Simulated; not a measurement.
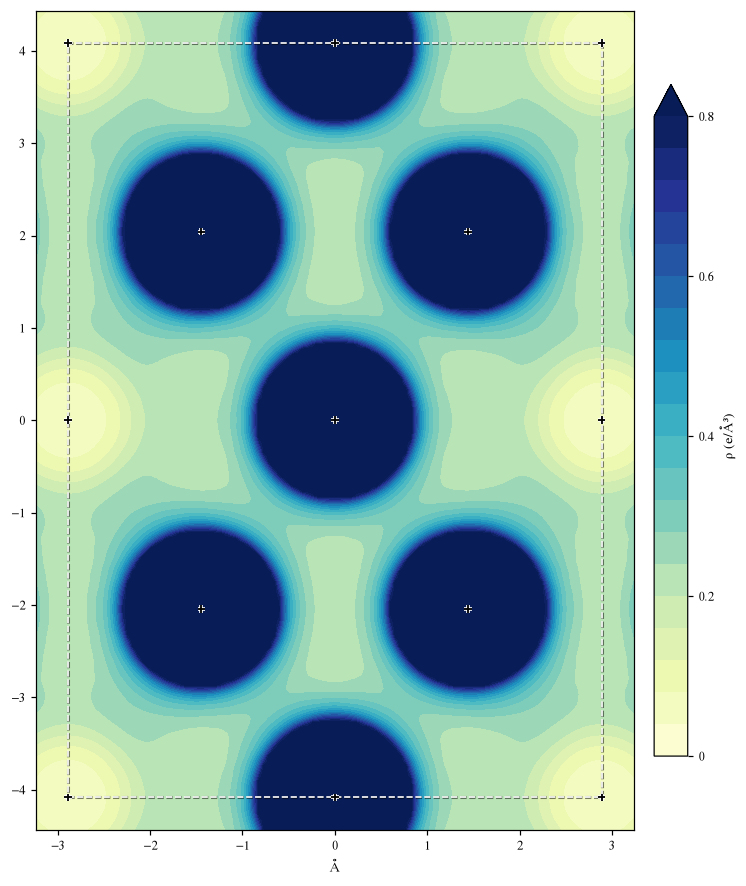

The valence charge density (pseudo) on a plane through atoms (crosses mark nuclei in the plane).

Computed with DFT PBE, scalar-relativistic, plane waves, PAW.

Candidates:
A. Ti3AlC, a = 4.18 Å, b = 4.18 Å, c = 4.18 Å, α = 90.00°, β = 90.00°, γ = 90.00°. Space group Pm-3m; a structure from a database of computed crystals, not necessarily the ambient phase; computed without spin polarisation.
B. AlCu3, a = 5.78 Å, b = 5.78 Å, c = 5.78 Å, α = 90.00°, β = 90.00°, γ = 90.00°. Space group Fm-3m; a structure from a database of computed crystals, not necessarily the ambient phase; computed pressure about 6 GPa in this cell; computed without spin polarisation.
C. CaF2, a = 5.51 Å, b = 5.51 Å, c = 5.51 Å, α = 90.00°, β = 90.00°, γ = 90.00°. Space group Fm-3m.

Question: Which candidate gave the map?

Answer: Candidate B: AlCu3 on the (110) plane of the conventional cell, which holds Al and Cu. Al–Cu (2.50 Å): ρ is about 0.29 e/Å³ halfway. Cu–Cu (2.50 Å): the density is about 0.3 e/Å³ at the midpoint.

Wall-clock times: PBE cell relaxation (2 runs, 3 to 5 atoms), 2.6 to 11 s each on 2 to 4 threads; PBE single point (4 atoms), 8 s on one thread. They ran on Arm Neoverse V1 or Intel Xeon Platinum 8259CL (Skylake/Cascade Lake). This isn't a like-for-like benchmark. The hosts were shared, so the times are rough. The program was a development build.
